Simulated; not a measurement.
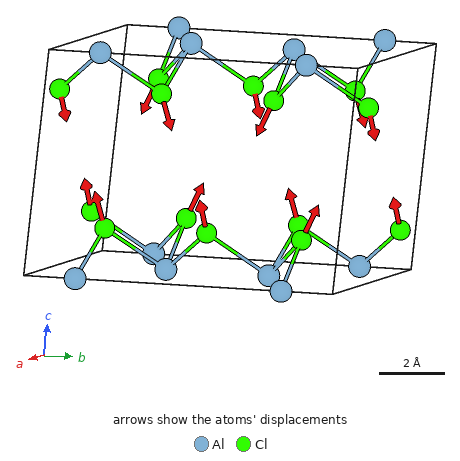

One vibrational mode of a crystal of AlCl3 at the zone centre. The red arrows are the displacements of the atoms (eigenvector over the root of the mass), of arbitrary overall length and sign. The picture is a ball-and-stick view of the conventional cell (2 times the calculation's cell), seen slightly off an axis. Lengths and directions refer to the drawn axes.

The calculation used DFT PBE, scalar-relativistic, plane waves, PAW.

Input
```yaml
crystal:
  lattice:
    - [3.0145357215, -5.2207653511, 0.005069977]
    - [3.0145357215, 5.2207653511, 0.005069977]
    - [-1.9525583389, 0.0, 6.8060579021]
  atoms:
    - { symbol: Al, position: [0.8333577689, 0.1666422311, 0.0] }
    - { symbol: Al, position: [0.1666422311, 0.8333577689, 0.0] }
    - { symbol: Cl, position: [0.0736257137, 0.436745424, 0.8035089078] }
    - { symbol: Cl, position: [0.563254576, 0.9263742863, 0.1964910922] }
    - { symbol: Cl, position: [0.9263742863, 0.563254576, 0.1964910922] }
    - { symbol: Cl, position: [0.436745424, 0.0736257137, 0.8035089078] }
    - { symbol: Cl, position: [0.2000474976, 0.2000474976, 0.1966113843] }
    - { symbol: Cl, position: [0.7999525024, 0.7999525024, 0.8033886157] }
basis:
  ecutwfc: 420
kpoints:
  mp_grid: { grid: [6, 6, 4] }
hamiltonian:
  xc: pbe
scf:
  occupations: { method: fixed }
output:
  eigenvalues: true
phonons:
  method: dfpt
  dielectric: true
  rigid_motions: translations
  eigenvectors: true
```

Launched with:
```bash
dft run input.yaml --threads 1 --pin off --max-ram 2560MiB --backend cpu --events-out ev --progress --plain --runs-dir out
```

Frequencies are those without the non-analytic (LO–TO) term.

### Give the symmetry, activity and frequency of this mode.

This is the A_g mode at 8.70 THz, optical level 10 of 14, counted from below (close levels taken together), Raman-active by symmetry. The Al atoms stay at rest; atoms of one kind move against one another, with no net shift of any sublattice.

Limits of the set-up: without a dispersion correction the spacing of layers or molecules that only dispersion holds together is unreliable.

Time and hardware: the PBE phonon run behind this took 34 min of wall time on one thread of Intel Xeon at 2.5 GHz (Skylake/Cascade Lake), with a peak memory of 2 GiB. The host was shared with other jobs. The program was a development build.
